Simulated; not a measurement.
System: Ir, space group Fm-3m (No. 225).

Starting cell:
```xyz
8
Lattice="-3.8302 3.8302 0.0000 -3.8302 0.0000 3.8302 0.0000 3.8302 3.8302" Properties=species:S:1:pos:R:3 pbc="T T T"
Ir    0.0000    0.0000    0.0000
Ir   -1.9151    1.9151    0.0000
Ir   -1.9151    0.0000    1.9151
Ir    0.0000    1.9151    1.9151
Ir   -3.8302    1.9151    1.9151
Ir   -1.9151    3.8302    1.9151
Ir   -1.9151    1.9151    3.8302
Ir   -3.8302    3.8302    3.8302
```

Calculation: one atom of a crystal moved along a line, all else fixed, by plane-wave density functional theory with PAW datasets, free energies less that of the undisturbed cell, pressure positive in compression; scalar-relativistic. Level: PBEsol, no spin polarisation.

```csv
setting,value
wave cutoff,420 eV
k mesh,14×14×14
occupations,Gaussian
smearing width,0.15 eV
k shift,"(0, 0, 0) (mesh steps)"
start,relaxed
moved atom,1
direction,"(0, 1, 0) (Cartesian unit vector)"
```

Predict the energy change, force along the direction (sum over moved atoms) and pressure against displacement. The displacement takes the values −0.30, −0.18, 0.00, 0.24 Å.

The energy rises on both sides of the starting structure, which is therefore the lowest of these points. The energy change is 0.7019 eV/cell at displacement −0.30 Å and 0.4431 eV/cell at 0.24 Å; the lowest computed point is at displacement 0.00 Å (0.0000 eV/cell), and no other minimum shows among the points. The force along the direction (sum over moved atoms) falls from 4.86 eV/Å at displacement −0.30 Å to −3.78 eV/Å at 0.24 Å, and changes sign near 0.00 Å. The pressure goes from 4.561 GPa at displacement −0.30 Å to 2.937 GPa at 0.24 Å, not monotonically, with a low of 0.077 GPa at 0.00 Å.

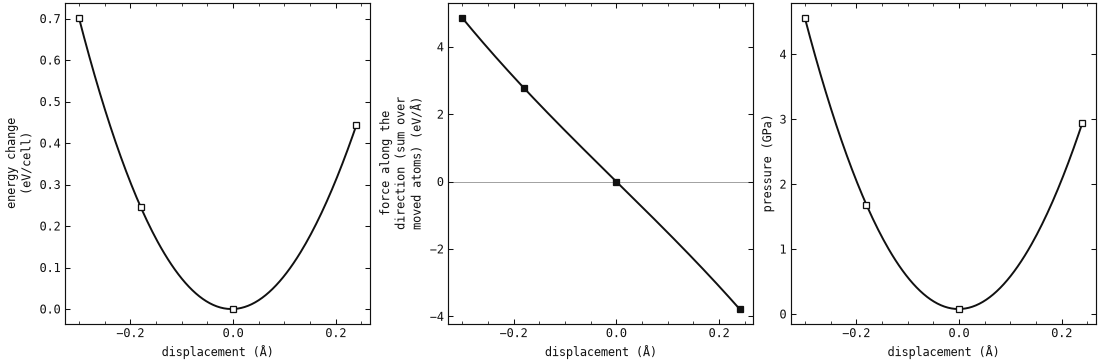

Run times: 4 of the runs behind this (PBEsol single point; inputs of 8 atoms) needed 77 s to 6.3 min of wall time each, on one thread of Intel Xeon at 2.5 GHz (Skylake/Cascade Lake). Launch command: `dft run input.yaml --threads 1 --pin off --max-ram 2560MiB --backend cpu --events-out ev --progress --plain --runs-dir out`. The hosts were shared with other jobs. The program was a development build.
